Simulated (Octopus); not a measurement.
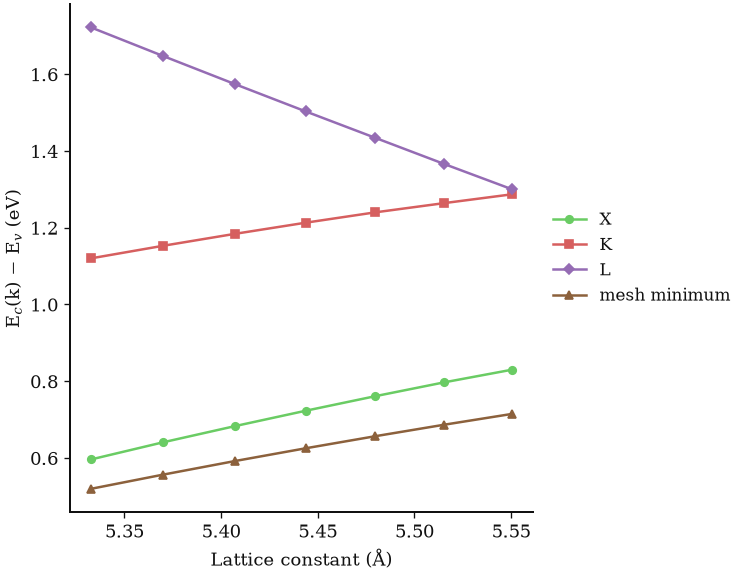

Lowest conduction level at each named k point, counted from the valence-band top at Γ, and the lowest one over the whole k mesh (the mesh minimum, which lies off these points).

System: diamond-type Si, space group Fd-3m, 2 atoms in the primitive cell. The cell is scaled uniformly. Octopus 16.4; PBE, pseudodojo_pbe (PseudoDojo 0.5, PBE), no spin polarisation, no spin-orbit coupling, 8×8×8 k mesh, Fermi-Dirac smearing of 0.05 eV.

Q: How does each level move from a = 5.333 Å to a = 5.550 Å?

A: X rises by 0.23 eV, K rises by 0.17 eV, L falls by 0.42 eV and the mesh minimum rises by 0.19 eV.

Q: What are the deformation potentials dE/d ln V?

A: Straight lines against ln V have slopes of +1.9 eV at X, +1.4 eV at K, −3.5 eV at L and +1.6 eV at the mesh minimum.

The values:
| cell | X (eV) | K (eV) | L (eV) | mesh minimum (eV) |
| --- | --- | --- | --- | --- |
| a = 5.333 Å | 0.60 | 1.12 | 1.72 | 0.52 |
| a = 5.370 Å | 0.64 | 1.15 | 1.65 | 0.56 |
| a = 5.407 Å | 0.68 | 1.18 | 1.57 | 0.59 |
| a = 5.444 Å | 0.72 | 1.21 | 1.50 | 0.63 |
| a = 5.480 Å | 0.76 | 1.24 | 1.43 | 0.66 |
| a = 5.515 Å | 0.80 | 1.26 | 1.37 | 0.69 |
| a = 5.550 Å | 0.83 | 1.29 | 1.30 | 0.71 |

LDA, GGA and most meta-GGA functionals understate gaps.

Run times: 7 timed runs behind this (PBE equation of state; inputs of 2 atoms) took 55 to 60 s of wall time each (median 58 s), on one thread of Arm Neoverse V1. Launch command: `OMP_NUM_THREADS=1 octopus > out.log`. The hosts were shared with other jobs, which can slow a run.
